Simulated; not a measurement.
# InN: what the fields show

```
CELL_PARAMETERS angstrom
3.55640 0.00000 0.00000
-1.77820 3.07993 0.00000
0.00000 0.00000 5.73070
ATOMIC_POSITIONS crystal
In 0.66667 0.33333 0.50000
In 0.33333 0.66667 0.00000
N 0.66667 0.33333 0.87500
N 0.33333 0.66667 0.37500
```

Space group P6₃mc; computed pressure about 3 GPa in this cell.

Computed with an electronic-structure code Kohn-Sham DFT of a periodic cell, PBE, built-in PAW.

The density is the valence pseudo-density of a PAW calculation; it isn't the true density close to the nuclei.

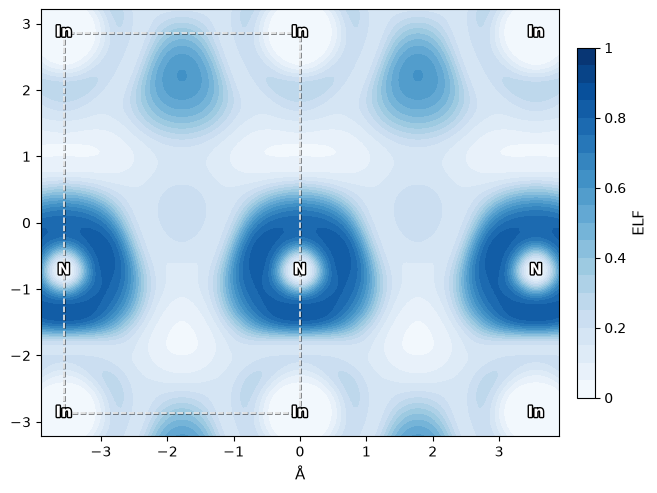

Figure 1. Electron localisation function on the (010) plane of the conventional cell.

### Describe what can be read from this map.

The plane passes through In and N nuclei.
In–N (2.15 Å): the ELF peaks at about 0.85 in the valence shell of N, 0.6 Å from its nucleus, and is about 0.25 at the midpoint; no shared electron pair shows on this line.

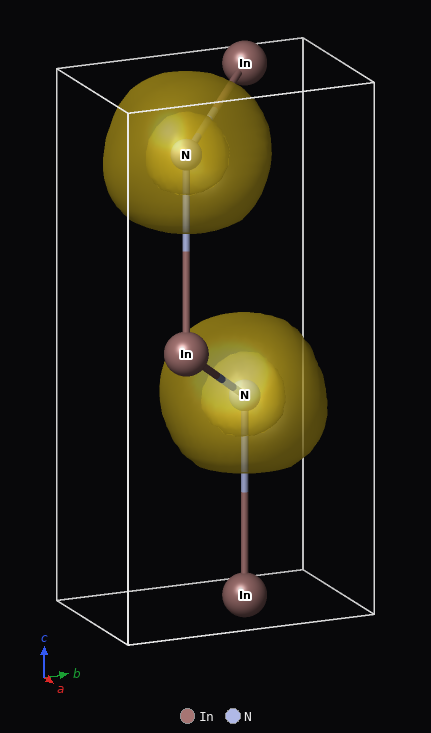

Figure 2. Isosurface of the ELF at 0.7 (yellow), seen slightly off an axis. Core shells and regions of very low density are left out. Sticks mark near contacts.

### Where are the electrons localised?

The ELF exceeds this value in two regions wrapped around N (the valence shell of each), counted in one cell of 4 atoms. Regions shared between cells count once.

A run of the PBE single point behind this (4 atoms in its input) took 3.9 s of wall time on one thread of Intel Xeon at 2.3 GHz, with a peak memory of 0.38 GiB. Command: `dft run input.yaml --threads 1 --pin off --max-ram 3584MiB --backend cpu --events-out ev --progress --plain --runs-dir out`. The host was shared, and the program was a development build.
